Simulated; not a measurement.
## What a change does: geometry relaxation on BaPd2As2

System: BaPd2As2 (5 atoms in the cell).
Method of run 1: Kohn-Sham DFT of a periodic cell, revPBE with D4, built-in PAW, no spin polarisation.

The structure derives from a Materials Project entry. Text and figures count atoms from 1; the logs count them from 0 in places.

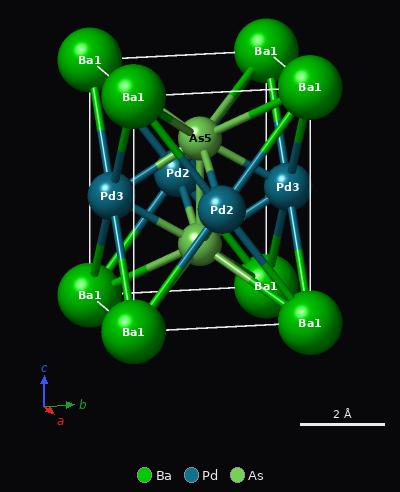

**Figure 1.** The structure as given in the input (ball-and-stick view of the cell of the calculation, seen slightly off an axis; atoms are numbered from 1 in the order of the input). An atom can appear more than once, as a periodic image.

### Input file, run 1
```yaml
crystal:
  lattice:
    - [4.37614244, 0.0, 0.0]
    - [0.0, 4.37614244, 0.0]
    - [0.0, 0.0, 5.78547594]
  atoms:
    - { symbol: Ba, position: [0.0, 0.0, 0.0] }
    - { symbol: Pd, position: [0.0, 0.5, 0.5] }
    - { symbol: Pd, position: [0.5, 0.0, 0.5] }
    - { symbol: As, position: [0.5, 0.5, 0.27529316] }
    - { symbol: As, position: [0.5, 0.5, 0.72470684] }
hamiltonian:
  xc: revpbe
  pseudopotentials: { kind: paw }
  dispersion: d4
kpoints:
  mp_grid: { grid: [6, 6, 5] }
scf:
  occupations: { method: fermi_dirac, width: 0.05 }
output:
  forces: true
  stress: true
relax:
  f_tol: 0.01
  max_steps: 40
  cell: { stress_tol: 0.05 }
```

Launched with:
```bash
dft run input.yaml --threads 2 --pin off --max-ram 5632MiB --backend cpu --events-out ev --progress --plain --runs-dir out
```

Hardware: 2 threads of Intel Xeon @ 2.50GHz (Skylake/Cascade Lake), 16 GiB of memory available, shared host.

### Output, shortened to warnings, some set-up lines, iterations and results (run 1)
```
Basis set: ecut = 420 eV, 2147 PW (Γ), exchange–correlation on 60×60×80 points (8 copies of the dense FFT grid, shifted against one another)
Symmetry: 16 space group operations
k-points: 30 of 180
Initial density: superposition of atomic densities (neutral atoms: chi_scale 0, normalization atom), corrected by the library's trained network
[...]
SCF iter   1: F=—  HF=-29640.408490 eV  |F-HF|=—  |Δ(HF+E_count)|=         —  Δρ=8.08e-3  dr2=1.39e-1  ethr=1.77e-3  ⟨swp⟩=7.5  Hψ=5683  notcnv=0  defer=12
SCF iter   2: F=—  HF=-29640.392994 eV  |F-HF|=—  |Δ(HF+E_count)|=   1.55e-2  Δρ=3.16e-3  dr2=1.98e-2  ethr=1.83e-4  ⟨swp⟩=2.2  Hψ=1915  notcnv=0  defer=62
SCF iter   3: F=—  HF=-29640.389284 eV  |F-HF|=—  |Δ(HF+E_count)|=   3.71e-3  Δρ=8.93e-4  dr2=2.44e-3  ethr=2.61e-5  ⟨swp⟩=2.0  Hψ=2376  notcnv=0  defer=62
SCF iter   4: F=—  HF=-29640.388823 eV  |F-HF|=—  |Δ(HF+E_count)|=   4.61e-4  Δρ=2.32e-4  dr2=1.42e-4  ethr=3.21e-6  ⟨swp⟩=2.0  Hψ=1864  notcnv=0  defer=62
SCF iter   5: F=—  HF=-29640.388799 eV  |F-HF|=—  |Δ(HF+E_count)|=   2.41e-5  Δρ=9.21e-5  dr2=1.76e-5  ethr=1.86e-7  ⟨swp⟩=2.0  Hψ=2360  notcnv=0  defer=62
[... 32 lines ...]
SCF iter   4: F=—  HF=-29640.450214 eV  |F-HF|=—  |Δ(HF+E_count)|=   1.59e-8  Δρ=1.31e-6  dr2=8.59e-10  ethr=1.62e-11  ⟨swp⟩=2.0  Hψ=2400  notcnv=0
SCF iter   5: F=—  HF=-29640.450214 eV  |F-HF|=—  |Δ(HF+E_count)|=  9.09e-11  Δρ=5.29e-7  dr2=1.29e-10  ethr=1.13e-12  ⟨swp⟩=2.0  Hψ=2407  notcnv=0
SCF iter   6: F=-29640.450214 eV  HF=-29640.450214 eV  |F-HF|=3.64e-12  |Δ(HF+E_count)|=  7.64e-11  Δρ=5.41e-8  dr2=2.70e-12  ethr=1.00e-12  ⟨swp⟩=5.0  Hψ=5144  notcnv=0
SCF 5 converged in 6 iterations: F = -29640.450214 eV  dr2 = 2.70e-12
relax step   5: F+E_penalty+E_count = -29640.45021414 eV  Δ(F+E_penalty+E_count) = +8.301e-4 eV  max|allowed force component| = 1.031e-4 eV/Å  Δτ_max = 0.0000 Å  P = +0.035 …
basis re-selected at this cell: Δ(F+E_penalty+E_count) = +8.301e-4 eV, ΔP = +0.004 GPa vs the last step (what re-selecting the basis moved, of the pressure what is left beyond the Pulay correction that the steps carried, after the strain that the cell walked since its last selection, with what the …
SCF converged after 6 iterations
Free energy (F): -29640.450214 eV
Harris-Foulkes:  -29640.450214 eV  (|F-HF|=3.64e-12)
Internal energy: -29640.437426 eV  (E = F + TS)
E sigma→0 (E₀):  -29640.443820 eV
Entropy (-TS):   -0.012788 eV (-2.558 meV/atom)
Fermi energy:    13.360037 eV
--- Per-component energies (eV) ---
  E_band       = -884.167874
  E_kinetic    = 1408.440681
  E_local      = -9641.274907  (includes V_loc(G=0)·N_el)
  E_nonlocal   = -851.626854
  E_hartree    = 4575.900885
  E_xc         = -667.291378
  E_vxc        = -720.977465  (∫ρ·V_xc dr)
  E_paw        = -16424.307550  (= ΣΔE_a)
  E_vpaw       = -230.531570  (= ΣTr[D̂ρ^β])
  E_aug_tail   = 0.000436  (compensation charges beyond the density's cutoff)
  E_ewald      = -8036.735002
  E_disp       = -3.015633  (pairwise vdW)
  E_core_change = -0.528104  (= ΣΔE_core)
  E_smearing   = -0.012788  (= −TS)
  E_closure    = 0.000000  (closes the sum)
  Σ components = -29640.450214   (vs F -29640.450214, Δ=0.00e0)
--- Forces (eV/Å), atoms counted from 1 ---
  atom   1  Ba     0.00000000     0.00000000     0.00000000
  atom   2  Pd     0.00000000    -0.00000000     0.00000000
  atom   3  Pd     0.00000000     0.00000000     0.00000000
  atom   4  As    -0.00000000     0.00000000     0.00010311
  atom   5  As    -0.00000000     0.00000000    -0.00010311
  max |Σ_I F_I| component: 2.17e-19 eV/Å
--- Stress (GPa, compression-positive) ---
        0.030541       0.000000       0.000000
        0.000000       0.030541       0.000000
        0.000000       0.000000       0.043099
  P = ⅓ Tr σ = 0.0347 GPa (0.347 kbar)
--- Relaxed structure (4 steps of the walk, 4 accepted, 1 SCFs on fresh bases) ---
  F+E_penalty+E_count = -29640.45021414 eV   max|allowed force component| = 1.031e-4 eV/Å   (the final SCF, on the basis selected at the relaxed cell)
  cell:  # Å, volume = 107.2796 Å³
    - [4.355724145634177, 1.0967423712281542e-34, 0.0]
    - [1.0967423712281542e-34, 4.355724145634177, 0.0]
    - [0.0, 0.0, 5.65452825788869]
  atoms:
[...]
```

The input of run 2 differs as follows (lines with − go, lines with + come):
```diff
-  dispersion: d4
+  dispersion: d3bj
```

What does this change do to the results?

The total energies belong to different models, so their difference says nothing on which is more stable or more accurate. The volume per atom goes from 21.46 to 20.73 Å³. The SCF takes 39 iterations over all geometry steps against 32.

### Output, shortened to warnings, some set-up lines, iterations and results (run 2)
```
Basis set: ecut = 420 eV, 2147 PW (Γ), exchange–correlation on 60×60×80 points (8 copies of the dense FFT grid, shifted against one another)
Symmetry: 16 space group operations
k-points: 30 of 180
Initial density: superposition of atomic densities (neutral atoms: chi_scale 0, normalization atom), corrected by the library's trained network
[...]
SCF iter   1: F=—  HF=-29641.651786 eV  |F-HF|=—  |Δ(HF+E_count)|=         —  Δρ=8.08e-3  dr2=1.39e-1  ethr=1.77e-3  ⟨swp⟩=7.5  Hψ=5683  notcnv=0  defer=12
SCF iter   2: F=—  HF=-29641.636289 eV  |F-HF|=—  |Δ(HF+E_count)|=   1.55e-2  Δρ=3.16e-3  dr2=1.98e-2  ethr=1.83e-4  ⟨swp⟩=2.2  Hψ=1915  notcnv=0  defer=62
SCF iter   3: F=—  HF=-29641.632580 eV  |F-HF|=—  |Δ(HF+E_count)|=   3.71e-3  Δρ=8.93e-4  dr2=2.44e-3  ethr=2.61e-5  ⟨swp⟩=2.0  Hψ=2376  notcnv=0  defer=62
SCF iter   4: F=—  HF=-29641.632118 eV  |F-HF|=—  |Δ(HF+E_count)|=   4.61e-4  Δρ=2.32e-4  dr2=1.42e-4  ethr=3.21e-6  ⟨swp⟩=2.0  Hψ=1864  notcnv=0  defer=62
SCF iter   5: F=—  HF=-29641.632094 eV  |F-HF|=—  |Δ(HF+E_count)|=   2.41e-5  Δρ=9.21e-5  dr2=1.76e-5  ethr=1.86e-7  ⟨swp⟩=2.0  Hψ=2360  notcnv=0  defer=62
[... 41 lines ...]
SCF iter   5: F=—  HF=-29641.765380 eV  |F-HF|=—  |Δ(HF+E_count)|=   1.30e-9  Δρ=1.13e-6  dr2=1.48e-9  ethr=7.41e-12  ⟨swp⟩=2.0  Hψ=2312  notcnv=0
SCF iter   6: F=—  HF=-29641.765380 eV  |F-HF|=—  |Δ(HF+E_count)|=  2.18e-11  Δρ=2.57e-7  dr2=1.60e-10  ethr=1.95e-12  ⟨swp⟩=2.2  Hψ=2057  notcnv=0
SCF iter   7: F=-29641.765380 eV  HF=-29641.765380 eV  |F-HF|=1.46e-11  |Δ(HF+E_count)|=  3.64e-12  Δρ=8.07e-8  dr2=1.36e-11  ethr=1.00e-12  ⟨swp⟩=4.7  Hψ=5030  notcnv=0
SCF 6 converged in 7 iterations: F = -29641.765380 eV  dr2 = 1.36e-11
relax step   6: F+E_penalty+E_count = -29641.76537977 eV  Δ(F+E_penalty+E_count) = +1.791e-3 eV  max|allowed force component| = 1.756e-3 eV/Å  Δτ_max = 0.0000 Å  P = +0.014 …
basis re-selected at this cell: Δ(F+E_penalty+E_count) = +1.791e-3 eV, ΔP = +0.009 GPa vs the last step (what re-selecting the basis moved, of the pressure what is left beyond the Pulay correction that the steps carried, after the strain that the cell walked since its last selection, with what the …
SCF converged after 7 iterations
Free energy (F): -29641.765380 eV
Harris-Foulkes:  -29641.765380 eV  (|F-HF|=1.46e-11)
Internal energy: -29641.750842 eV  (E = F + TS)
E sigma→0 (E₀):  -29641.758111 eV
Entropy (-TS):   -0.014538 eV (-2.908 meV/atom)
Fermi energy:    13.919767 eV
--- Per-component energies (eV) ---
  E_band       = -843.697167
  E_kinetic    = 1410.855941
  E_local      = -9375.981496  (includes V_loc(G=0)·N_el)
  E_nonlocal   = -851.549748
  E_hartree    = 4463.017667
  E_xc         = -668.389336
  E_vxc        = -722.518353  (∫ρ·V_xc dr)
  E_paw        = -16424.354711  (= ΣΔE_a)
  E_vpaw       = -230.539276  (= ΣTr[D̂ρ^β])
  E_aug_tail   = 0.000464  (compensation charges beyond the density's cutoff)
  E_ewald      = -8190.360821
  E_disp       = -4.460698  (pairwise vdW)
  E_core_change = -0.528104  (= ΣΔE_core)
  E_smearing   = -0.014538  (= −TS)
  E_closure    = -0.000000  (closes the sum)
  Σ components = -29641.765380   (vs F -29641.765380, Δ=0.00e0)
--- Forces (eV/Å), atoms counted from 1 ---
  atom   1  Ba     0.00000000     0.00000000     0.00000000
  atom   2  Pd     0.00000000     0.00000000     0.00000000
  atom   3  Pd     0.00000000     0.00000000     0.00000000
  atom   4  As    -0.00000000     0.00000000    -0.00175565
  atom   5  As    -0.00000000     0.00000000     0.00175565
  max |Σ_I F_I| component: 2.17e-19 eV/Å
--- Stress (GPa, compression-positive) ---
        0.011013       0.000000       0.000000
        0.000000       0.011013       0.000000
        0.000000       0.000000       0.018489
  P = ⅓ Tr σ = 0.0135 GPa (0.135 kbar)
--- Relaxed structure (5 steps of the walk, 5 accepted, 1 SCFs on fresh bases) ---
  F+E_penalty+E_count = -29641.76537977 eV   max|allowed force component| = 1.756e-3 eV/Å   (the final SCF, on the basis selected at the relaxed cell)
  cell:  # Å, volume = 103.6474 Å³
    - [4.3190274951365275, 7.019151175860187e-34, 0.0]
    - [7.019151175860187e-34, 4.3190274951365275, 0.0]
    - [0.0, 0.0, 5.556308698146099]
  atoms:
[...]
```

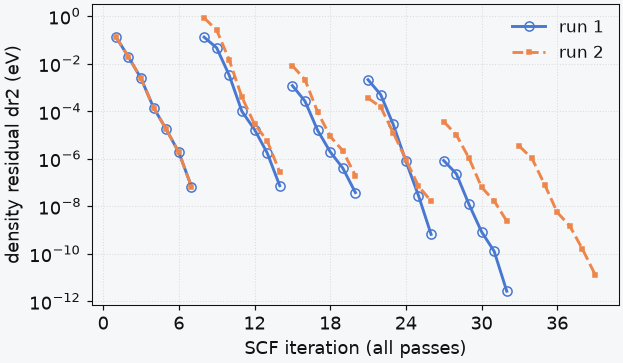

**Figure 2.** Convergence of the two runs: density residual dr2 against the SCF iteration. A break in a curve parts two SCF passes. Run 1 takes 32 iterations in all, and run 2 takes 39.

### The two runs side by side

| quantity | run 1 | run 2 |
| --- | --- | --- |
| outcome | converged | converged |
| free energy per atom (eV) | −5928.0900 | −5928.3531 |
| energy per atom, smearing taken to zero (eV) | −5928.0888 | −5928.3516 |
| pressure (GPa) | 0.03 | 0.01 |
| volume per atom (Å³) | 21.46 | 20.73 |
| largest force (eV/Å) | 0.000 | 0.002 |
| SCF iterations | 32 | 39 |
| irreducible k-points | 30 | 30 |
| wall time (shared host) | 20 s | 25 s |

For both runs: Points of doubt noted for this run: forces on files of another functional.
